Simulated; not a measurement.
Ga6H4N6Cl: single-point calculation (part 1 of 2)

System: Ga6H4N6Cl (slab, 34 atoms in the cell).
Method: DFT PBE+D3(BJ), scalar-relativistic, plane waves, PAW, no spin polarisation.

The structure derives from an entry of the Crystallography Open Database. It belongs to a series of runs on one base structure; here: the whole at its places in the relaxed adsorbed structure.

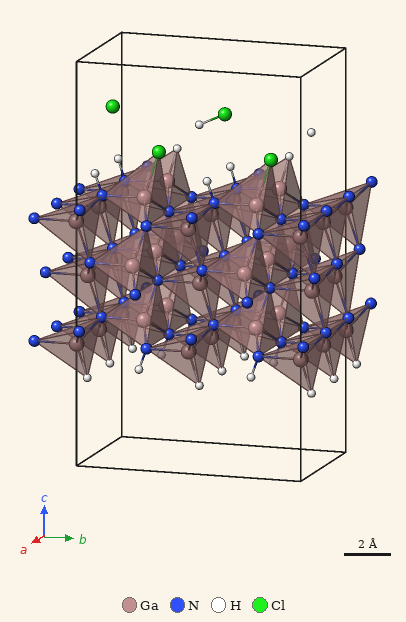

Figure 1. The input geometry (polyhedral view of the 1 × 2 repeat of the cell, with the vacuum cut short, seen slightly off an axis; polyhedra are completed across the faces of the cell). An atom can appear more than once, as a periodic image.

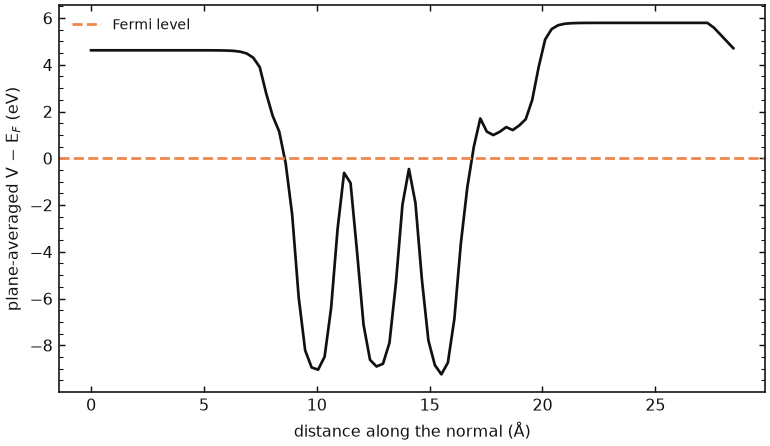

Figure 2. Plane average of the electrostatic potential energy of an electron across the cell, from the Fermi level. The vacuum level lies 5.79 eV above the Fermi level on the upper side and 4.62 eV on the lower.

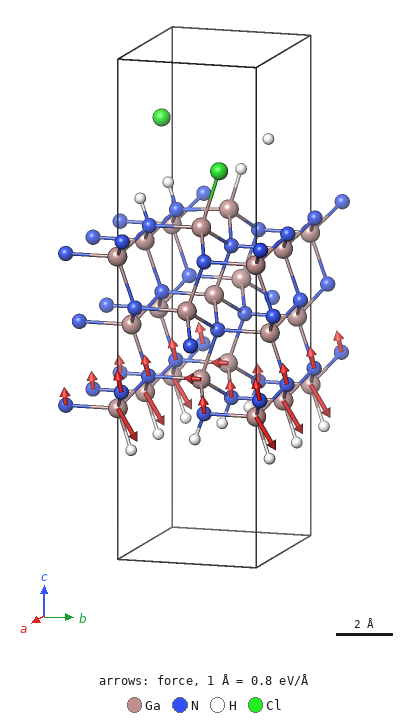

Figure 3. Forces on the atoms as red arrows (ball-and-stick view of the cell of the calculation, with the vacuum cut short, seen slightly off an axis; bonded neighbours outside the cell are drawn too); the smallest are left out. The largest act on Ga1, Ga2 (1.12 eV/Å); N8 (0.66 eV/Å); N7 (0.65 eV/Å); N3, N4 (0.54 eV/Å), among others. Atoms are counted from 1 in the order of the input and aren't labelled in the picture. The geometry is not a stationary point of this energy.

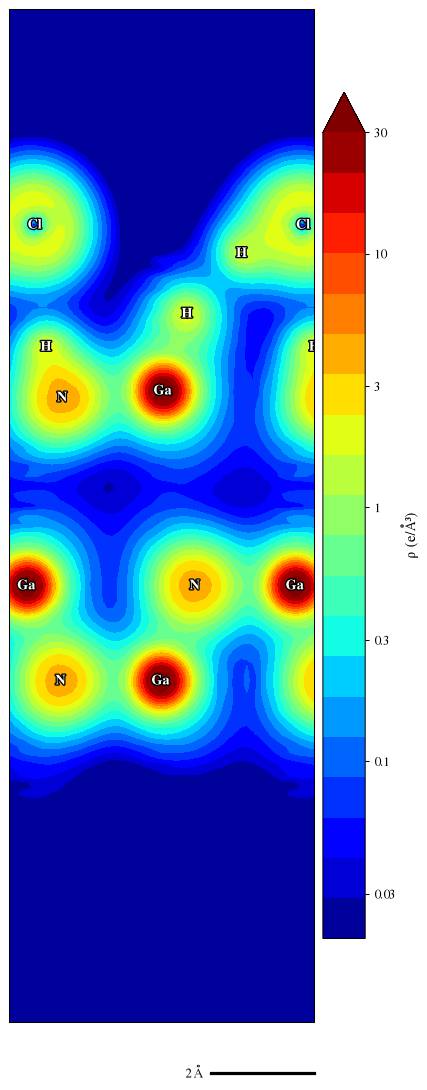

Figure 4. Valence electron density on the (100) plane of the calculation cell, a cut from vacuum to vacuum. Atoms in the plane: Ga, N, H and Cl. N–H (1.03 Å): ρ is about 2.8 e/Å³ halfway, with its minimum of 2.2 e/Å³ about 0.8 Å from N. Cl–H (1.31 Å): ρ at the midpoint is about 1.9 e/Å³, with its minimum of 1.6 e/Å³ about 1.0 Å from Cl. Ga–H (1.56 Å): ρ at the midpoint is about 0.89 e/Å³. Ga–N (1.96 Å): the density is about 0.72 e/Å³ at the midpoint. The density dies away to nearly zero in the vacuum. The fields are those of the smooth PAW valence density.

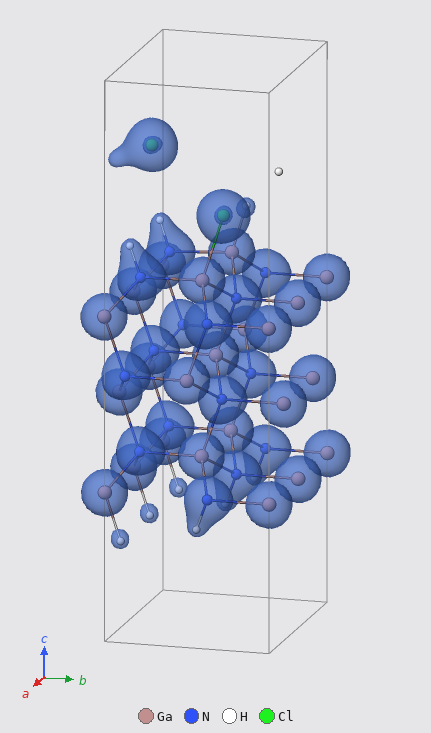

Figure 5. Isosurface of the valence electron density at 1 e/Å³ (blue), seen slightly off an axis. Sticks mark near contacts. At this value the density breaks into separate islands; it holds about 65 % of the electrons treated as valence (semicore included). It is pinched off along the Ga–H (1.56 Å) and Ga–N (1.95 Å) contacts. On the grid the lowest density along these lines, outside the cores, is 2.2 e/Å³ (N–H, 1.02 Å), 1.6 e/Å³ (Cl–H, 1.31 Å), 0.8 e/Å³ (Ga–H, 1.56 Å) and 0.73 e/Å³ (Ga–N, 1.95 Å).

These pictures come from the run below.

**The input**
```yaml
crystal:
  lattice:
    - [6.3931260411, 0.0, 0.0]
    - [0.0, 5.20857103, 0.0]
    - [0.0, 0.0, 28.7420746615]
  atoms:
    - { symbol: Ga, position: [0.5, 0.0008110332, 0.3292663641] }
    - { symbol: Ga, position: [0.0, 0.0008110332, 0.3292663641] }
    - { symbol: "N", position: [0.5, 0.6241889668, 0.3292663641] }
    - { symbol: "N", position: [0.0, 0.6241889668, 0.3292663641] }
    - { symbol: Ga, position: [0.75, 0.5008110332, 0.3613715016] }
    - { symbol: Ga, position: [0.25, 0.5008110332, 0.3613715016] }
    - { symbol: "N", position: [0.75, 0.1241889668, 0.3613715016] }
    - { symbol: "N", position: [0.25, 0.1241889668, 0.3613715016] }
    - { symbol: Ga, position: [0.75, 0.0008110332, 0.4255817767] }
    - { symbol: Ga, position: [0.25, 0.0008110332, 0.4255817767] }
    - { symbol: "N", position: [0.75, 0.6241889668, 0.4255817767] }
    - { symbol: "N", position: [0.25, 0.6241889668, 0.4255817767] }
    - { symbol: Ga, position: [0.0004170788, 0.4997138688, 0.4580825242] }
    - { symbol: Ga, position: [0.4995772224, 0.4997699823, 0.4580981735] }
    - { symbol: "N", position: [-2.48713e-05, 0.1233715062, 0.4582470673] }
    - { symbol: "N", position: [0.5001085211, 0.1233798322, 0.4582565351] }
    - { symbol: Ga, position: [0.0006781578, -0.0022843441, 0.5220403013] }
    - { symbol: Ga, position: [0.4997334329, -0.0020683592, 0.5220582249] }
    - { symbol: "N", position: [0.0008440915, 0.6240490954, 0.5220729051] }
    - { symbol: "N", position: [0.4993477327, 0.6240076206, 0.5221572563] }
    - { symbol: Ga, position: [0.2503135547, 0.5084159979, 0.5570762403] }
    - { symbol: Ga, position: [0.7505554158, 0.5054178827, 0.5542965235] }
    - { symbol: "N", position: [0.2501573326, 0.1300993596, 0.5524586617] }
    - { symbol: "N", position: [0.7502952853, 0.1304801584, 0.5526889483] }
    - { symbol: H, position: [0.4999467142, 0.0968842569, 0.2771365106] }
    - { symbol: H, position: [6.72232e-05, 0.0968886756, 0.2771375328] }
    - { symbol: H, position: [0.4999609657, 0.5572059379, 0.2957654892] }
    - { symbol: H, position: [3.30589e-05, 0.5572060188, 0.2957656919] }
    - { symbol: H, position: [0.2641800733, 0.7991611577, 0.6499055373] }
    - { symbol: H, position: [1.248984962, 0.5956751449, 0.609068765] }
    - { symbol: H, position: [0.2502816835, 0.0703616024, 0.5866698496] }
    - { symbol: H, position: [0.7500045368, 0.0641041245, 0.5864881876] }
    - { symbol: Cl, position: [0.2657204559, 0.0279999607, 0.6690925373] }
    - { symbol: Cl, position: [0.7505671256, -0.3656746573, 0.6271218521] }
basis:
  ecutwfc: 420
kpoints:
  mp_grid: { grid: [3, 3, 1] }
hamiltonian:
  xc: pbe
  dispersion: d3bj
scf:
  occupations: { method: gaussian, width: 0.05 }
output:
  forces: true
  eigenvalues: true
  write_density: true
  volumetric_format: npy
efield:
  axis: 3
  dipole_correction: true
  ramp_width: 0.04
```

Launched with:
```bash
dft run input.yaml --threads 4 --pin off --max-ram 10240MiB --backend cpu --events-out ev --progress --plain --runs-dir out
```

**Log**
```
Engine: dft, aarch64-unknown-linux-gnu
Pseudopotentials: kind: paw
Pseudopotential: Ga, paw, valence charge 13, recommended cutoff 420 eV (normal), Ga.paw
Pseudopotential: N, paw, valence charge 5, recommended cutoff 420 eV (normal), N.paw
Pseudopotential: H, paw, valence charge 1, recommended cutoff 420 eV (normal), H.paw
Pseudopotential: Cl, paw, valence charge 7, recommended cutoff 420 eV (normal), Cl.paw
Functional definition: PBE
  parameter kappa = 0.804
  parameter beta = 0.06672455060314922
  exchange = pbe_x(kappa = kappa, mu = beta*pi^2/3)
  correlation = pbe_c(beta = beta)
Crystal: 34 atoms, lattice volume = 957.084 Å³
Basis set: ecut = 420 eV, 18741 PW (Γ), exchange–correlation on 90×72×400 points (8 copies of the dense FFT grid, shifted against one another)
Bands: 153, of which v1, the nominal top of the filled ones, is band 119 counted from 1 (118 counted from 0)
Symmetry: 1 space group operations
Space group: P1 (ITA 1), of the structure as read, at distance tolerance 9.9e-5 Å
k-points: 5 of 9 (time reversal used)
Non-local potential: Ga, projectors of the file, l = 0: 2, l = 1: 2, l = 2: 3, l = 3: 1
Non-local potential: N, projectors of the file, l = 0: 2, l = 1: 2, l = 2: 1
Non-local potential: H, projectors of the file, l = 0: 2, l = 1: 1
Non-local potential: Cl, projectors of the file, l = 0: 2, l = 1: 2, l = 2: 2
PAW form: soft (Blöchl's): semilocal exchange-correlation on the pseudo side does not see the compensation charge
PAW one-centre angular grid: Ga, 590 points (default); XC on 64 Gauss nodes
PAW one-centre angular grid: N, 110 points (default); XC on 64 Gauss nodes
PAW one-centre angular grid: H, 110 points (default); XC on 64 Gauss nodes
PAW one-centre angular grid: Cl, 110 points (default); XC on 64 Gauss nodes
Initial density: superposition of atomic densities (neutral atoms: chi_scale 0, normalization atom), corrected by the library's trained network
Initial wavefunctions: pseudopotential atomic-orbital guess
Functional: x = pbe(κ = 0.804, μ = 0.2195149727645171), c = pbe(β = 0.06672455060314922)
SCF iter   1: F=—  HF=-52309.290854 eV  |F-HF|=—  |Δ(HF+E_count)|=         —  Δρ=1.42e-3  dr2=4.35e-2  ethr=1.77e-3  p=-0.186 e·Å  D=-3.52e-2 V/Å  ΔV_dip=1.01 eV  dr2_dipole=6.28e-4  V_vac-E_F(+/−)=5.48/4.47 eV  ⟨swp⟩=6.6  Hψ=3152  notcnv=0  defer=97
efield: sawtooth ramp at fractional position 0.9531 (placed from the atoms, in the widest stretch of the axis that holds none; the zero of the levels goes with the place), width 0.0400; the density the first Hamiltonian is built on has a dipole p = -0.186 e·Å; the dipole correction subtracts the counter field D = -3.52e-2 V/Å, which shifts the + side's vacuum level by +1.01 eV against the − side's; the planar-averaged density in the ramp window peaks in size at 3.9e-6 e/Å³
preconditioner: auto → Resta (q_TF=auto, 2.164 Å⁻¹)  ε∞=2.3  [insulator: Δε(μ)=2.902 eV  Ē_g=16.227 eV  σ=0.050 eV  W_gap=1.00  n_scr=156 (ndim 8)  ℏωp=18.5 eV  f_vac=0.586  D(μ)=0.00/eV (n_scr^D=0)  ε∞_Penn≈2.3  vacuum switching on, ρ_ref=1.9e-2 e/Å³]
SCF iter   2: F=—  HF=-52309.294959 eV  |F-HF|=—  |Δ(HF+E_count)|=   4.11e-3  Δρ=7.86e-4  dr2=5.02e-3  ethr=1.83e-5  p=-0.209 e·Å  D=-3.96e-2 V/Å  ΔV_dip=1.14 eV  dr2_dipole=7.97e-6  V_vac-E_F(+/−)=5.74/4.61 eV  ⟨swp⟩=2.0  Hψ=1495  notcnv=0  defer=142
SCF iter   3: F=—  HF=-52309.295316 eV  |F-HF|=—  |Δ(HF+E_count)|=   3.57e-4  Δρ=3.30e-4  dr2=1.02e-3  ethr=2.11e-6  p=-0.209 e·Å  D=-3.95e-2 V/Å  ΔV_dip=1.13 eV  dr2_dipole=1.31e-5  V_vac-E_F(+/−)=5.74/4.61 eV  ⟨swp⟩=2.0  Hψ=1213  notcnv=0  defer=142
SCF iter   4: F=—  HF=-52309.295986 eV  |F-HF|=—  |Δ(HF+E_count)|=   6.70e-4  Δρ=1.89e-4  dr2=3.21e-4  ethr=4.29e-7  p=-0.213 e·Å  D=-4.03e-2 V/Å  ΔV_dip=1.16 eV  dr2_dipole=1.46e-6  V_vac-E_F(+/−)=5.77/4.61 eV  ⟨swp⟩=2.0  Hψ=1216  notcnv=0  defer=142
SCF iter   5: F=—  HF=-52309.296185 eV  |F-HF|=—  |Δ(HF+E_count)|=   1.99e-4  Δρ=4.82e-5  dr2=2.11e-5  ethr=1.35e-7  p=-0.216 e·Å  D=-4.08e-2 V/Å  ΔV_dip=1.17 eV  dr2_dipole=4.21e-8  V_vac-E_F(+/−)=5.79/4.62 eV  ⟨swp⟩=2.0  Hψ=1217  notcnv=0  defer=142
SCF iter   6: F=—  HF=-52309.295971 eV  |F-HF|=—  |Δ(HF+E_count)|=   2.14e-4  Δρ=2.09e-5  dr2=3.89e-6  ethr=8.85e-9  p=-0.216 e·Å  D=-4.08e-2 V/Å  ΔV_dip=1.17 eV  dr2_dipole=1.52e-8  V_vac-E_F(+/−)=5.79/4.62 eV  ⟨swp⟩=2.4  Hψ=1316  notcnv=0  defer=144
SCF iter   7: F=—  HF=-52309.295972 eV  |F-HF|=—  |Δ(HF+E_count)|=   1.49e-6  Δρ=7.25e-6  dr2=4.80e-7  ethr=1.63e-9  p=-0.216 e·Å  D=-4.09e-2 V/Å  ΔV_dip=1.17 eV  dr2_dipole=4.04e-9  V_vac-E_F(+/−)=5.79/4.62 eV  ⟨swp⟩=2.0  Hψ=1185  notcnv=0  defer=144
SCF iter   8: F=-52309.295973 eV  HF=-52309.295973 eV  |F-HF|=2.99e-8  |Δ(HF+E_count)|=   3.27e-7  Δρ=1.99e-6  dr2=3.58e-8  ethr=4.20e-11  p=-0.216 e·Å  D=-4.09e-2 V/Å  ΔV_dip=1.17 eV  dr2_dipole=2.11e-9  V_vac-E_F(+/−)=5.79/4.62 eV  ⟨swp⟩=20.8  Hψ=5047  notcnv=0
SCF 1 converged in 8 iterations: F = -52309.295973 eV  dr2 = 3.58e-8
  greatest PAW one-centre occupation: 0.995 electrons in one spin orbital (limit 2), on the Ga atom at site 5 (counted from 0), in its partial waves of l = 2
SCF converged after 8 iterations
Free energy (F): -52309.295973 eV
Harris-Foulkes:  -52309.295973 eV  (|F-HF|=2.99e-8)
Internal energy: -52309.295973 eV  (E = F + TS)
E sigma→0 (E₀):  -52309.295973 eV
Fermi energy:    0.082461 eV
Dipole field:    D = -0.040837 V/Å  (p = -0.215992 e·Å, saw-weighted, corrected)
Work function:   Φ+ = 5.7926 eV   Φ− = 4.6189 eV
Levels:          The Fermi level and band energies are counted from a zero that moves with the ramp; work functions are not
--- Per-component energies (eV) ---
  E_band       = -2558.873366
  E_kinetic    = 3394.278918
  E_local      = -355866.985169  (includes V_loc(G=0)·N_el)
  E_nonlocal   = 5758.208686
  E_hartree    = 175672.065133
  E_xc         = -1827.897378
  E_vxc        = -1940.806197  (∫ρ·V_xc dr)
  E_paw        = -26764.286666  (= ΣΔE_a)
  E_vpaw       = -5242.383877  (= ΣTr[D̂ρ^β])
  E_aug_tail   = -0.008955  (compensation charges beyond the density's cutoff)
  E_efield     = 0.004410  (sawtooth field / dipole correction)
  E_vefield    = -5.278869  (∫n·V_field dr)
  E_ewald      = 147330.784289
  E_disp       = -5.459241  (pairwise vdW)
  E_smearing   = -0.000000  (= −TS)
  E_closure    = 0.000000  (closes the sum)
  Σ components = -52309.295973   (vs F -52309.295973, Δ=0.00e0)
```

Run time: the PBE+D3(BJ) single point behind this (34 atoms in its input) took 29 s on 4 threads of Arm Neoverse V2, with a peak memory of 2.9 GiB. The host was shared, and the program was a development build.
